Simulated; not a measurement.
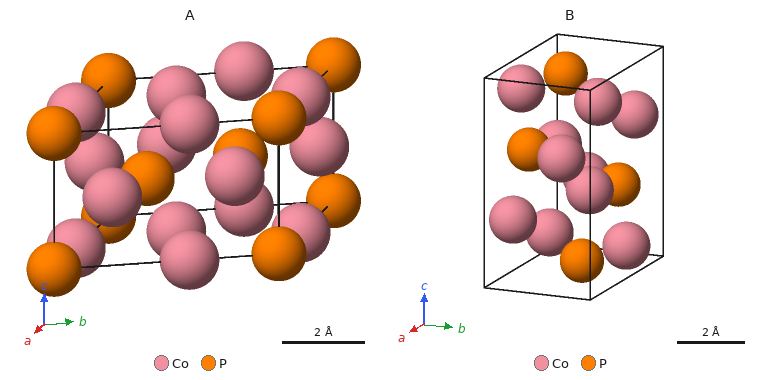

Two structures of Co2P, each relaxed to rest (conventional cells in solid outline, small ones repeated, not to one scale). Method: DFT PBE, scalar-relativistic, plane waves, PAW, with collinear spins.

**Characterise the two forms.**

A: 9 atoms a cell on a primitive hexagonal lattice, P-62m. B: 12 atoms a cell on a primitive orthorhombic lattice, Pnma.

**Which of the two does the method prefer?**

B is lower, by 21 meV/atom at this level of theory (energies at zero smearing). Volumes: A 10.7, B 10.6 Å³/atom.

Time and hardware: of two timed runs behind this (PBE cell relaxation), the shorter needed 70 s of wall time and the longer 5.7 min, on 4 threads of Arm Neoverse V1 (where recorded). Some shared hosts; development build.
